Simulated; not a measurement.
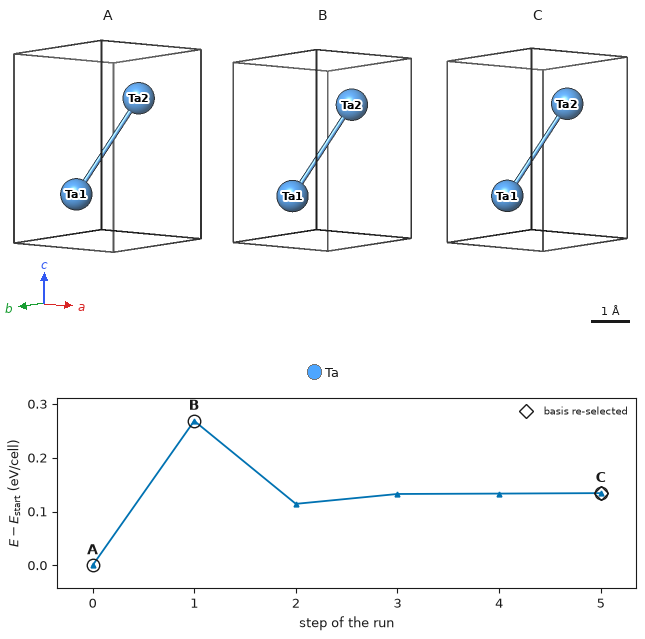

Frames of a relaxation of a crystal of Ta (set up in P6_3/mmc), marked on the history of the run. A ball-and-stick model of the cell of the calculation, seen from a free direction.

The run lets cell and atoms move.

These are results of an electronic-structure code, Kohn-Sham DFT of a periodic cell, PBEsol, built-in PAW, not measurements.

Input
```yaml
crystal:
  lattice:
    - [2.9003720726, 0.0, 0.0]
    - [-1.4501860363, 2.5117958953, 0.0]
    - [0.0, 0.0, 5.166274]
  atoms:
    - { symbol: Ta, position: [0.3333333333, 0.6666666667, 0.25] }
    - { symbol: Ta, position: [0.6666666667, 0.3333333333, 0.75] }
hamiltonian:
  xc: pbesol
  pseudopotentials: { kind: paw }
kpoints:
  mp_grid: { grid: [11, 11, 5] }
scf:
  occupations: { method: fermi_dirac, width: 0.05 }
output:
  forces: true
  stress: true
  eigenvalues: true
  write_density: true
  write_potential: true
  elf: true
  volumetric_format: npy
relax:
  f_tol: 0.01
  max_steps: 40
  cell: { stress_tol: 0.05, p_target: 20.0 }
```

Run as
```bash
dft run input.yaml --threads 2 --pin off --max-ram 5632MiB --backend cpu --events-out ev --progress --plain --runs-dir out
```

What happens along the run?

Answer. No atom moves by more than 0.005 Å relative to the cell. Cell: a = b 2.900 → 2.788 Å (−3.9 %), c 5.166 → 4.950 Å (−4.2 %). Volume −11.5 %. Among the contacts that change: Ta1–Ta2 3.078 → 2.952 Å, Ta1–Ta1 2.900 → 2.788 Å. The space group stays P6_3/mmc (No. 194). After 4 accepted moves (5 points after the start) the energy has risen by 0.134 eV per cell of the calculation. With the target pressure of 20 GPa, the enthalpy E + pV changes by −0.405 eV per cell of the calculation. All forces vanish by symmetry, so only the cell relaxes. Pressure: −7.33 GPa at the start and 19.96 GPa at the end. The SCF was repeated once at an unchanged geometry on a basis and grid sized afresh for the cell, which shifted the energy by 0.9 meV per cell of the calculation at most. Energy changes below include the shifts from bases selected anew. From step 0 to 1: volume −13.9 %, energy +0.269 eV per cell of the calculation. From step 1 to 5: volume +2.8 %, energy −0.134 eV per cell of the calculation.

The PBEsol cell relaxation behind this (2 atoms in its input) needed 5.4 s on 2 threads of AMD EPYC 7R13 (Zen 3), with a peak memory of 0.38 GiB. The host was shared with other jobs. The program was a development build.
